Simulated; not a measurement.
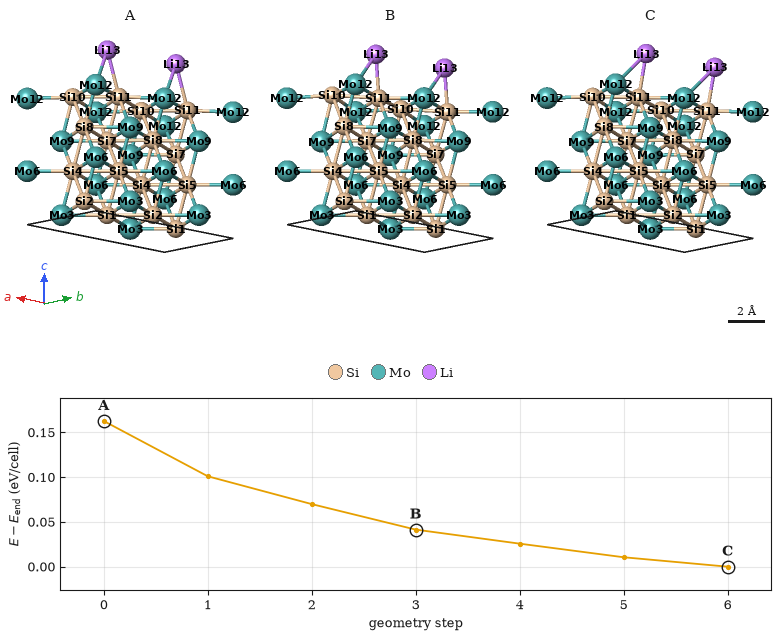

Frames of a constrained relaxation of a slab of composition LiSi8Mo4 (cut from the I4/mmm phase), marked on the history of the run. Style: ball-and-stick. Shown: the 2 × 1 repeat of the cell, outlined in the plane, without the vacuum, from a free direction.

Case: Li put at a bridge Si-Mo site. The slab is the (1 1 0) face of Si2Mo with Li on it. 6 atoms are held fixed.

Method: DFT PBEsol, scalar-relativistic, plane waves, PAW. Settings: plane-wave cutoff 420 eV; k-point mesh 9 × 9 × 1; occupations gaussian; smearing width 0.1 eV; no spin polarisation; dipole correction; atoms relaxed in a fixed cell; force threshold 0.03 eV/Å; at most 70 steps.

### Describe the path.

The run was cut off at its time limit before the relaxation converged, so the last structure is only a point on the way. Over 6 geometry steps the energy falls by 0.163 eV per cell of the calculation. Largest force component left free by the constraints: 0.35 eV/Å at the start, 0.04 eV/Å at the end. Li13 moves most: 1.09 Å at 79° to the normal (−c side). Largest moves by element: Li 1.09 Å, Si 0.05 Å, Mo 0.03 Å. The cell stays as it was. Near-neighbour distances that change, for instance: Si10–Li13 3.282 → 2.602 Å, Mo12–Li13 2.830 → 3.085 Å, Si11–Li13 2.745 → 2.554 Å, Si7–Si11 2.610 → 2.569 Å. The run took 40 min on 1 thread of Intel(R) Xeon(R) Processor @ 2.50GHz (Skylake/Cascade Lake), on a shared host, peak memory 1.1 GiB. From step 0 to 3: Li13 moves most (0.54 Å), energy −0.121 eV per cell of the calculation. From step 3 to 6: Li13 moves most (0.59 Å), energy −41.4 meV per cell of the calculation.

Limits of the set-up: the periodic images lie only 4.5 Å apart, so the values are limited by the cell's size.
